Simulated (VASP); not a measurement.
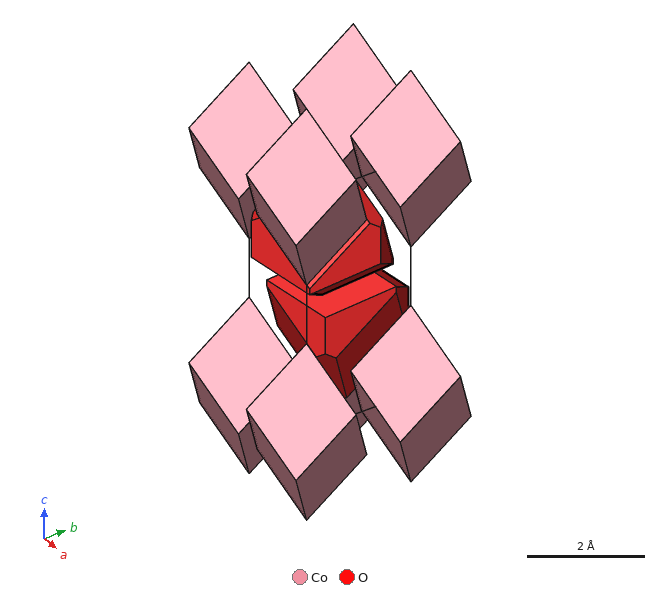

Computed Voronoi cells of the atoms in the unit cell of CoO₂ (space group P-3m1 (No. 164), a = 2.821 Å, b = 2.821 Å, c = 4.240 Å, α = 90.00°, β = 90.00°, γ = 120.00°), coloured by the element inside, shrunk a little to part them. Origin: an entry of the Crystallography Open Database, as set up for an electronic-structure calculation.

```tsv
site	Wyckoff	x	y	z
Co	1a	0.0000	0.0000	0.0000
O	2d	0.6667	0.3333	0.8000
```

Rank the elements by the mean volume of their Voronoi cells.

O: 11.3 Å³ per atom, 78 % of the volume; Co: 6.6 Å³ per atom, 22 % of the volume. The partition uses no radii, so it reflects positions alone and not ionic sizes.

What shape is the cell of Co?

Topologically a cube (six four-edged faces); index ⟨0,6,0,0⟩, 6 faces.

Timing: the PBE single point behind this (3 atoms in its input) took 63 s (wall time) on one MPI rank of Intel Xeon Platinum 8488C (Sapphire Rapids). The command was `mpirun -np 1 vasp_std > vasp.out`. The host was shared with other jobs, which can slow a run.
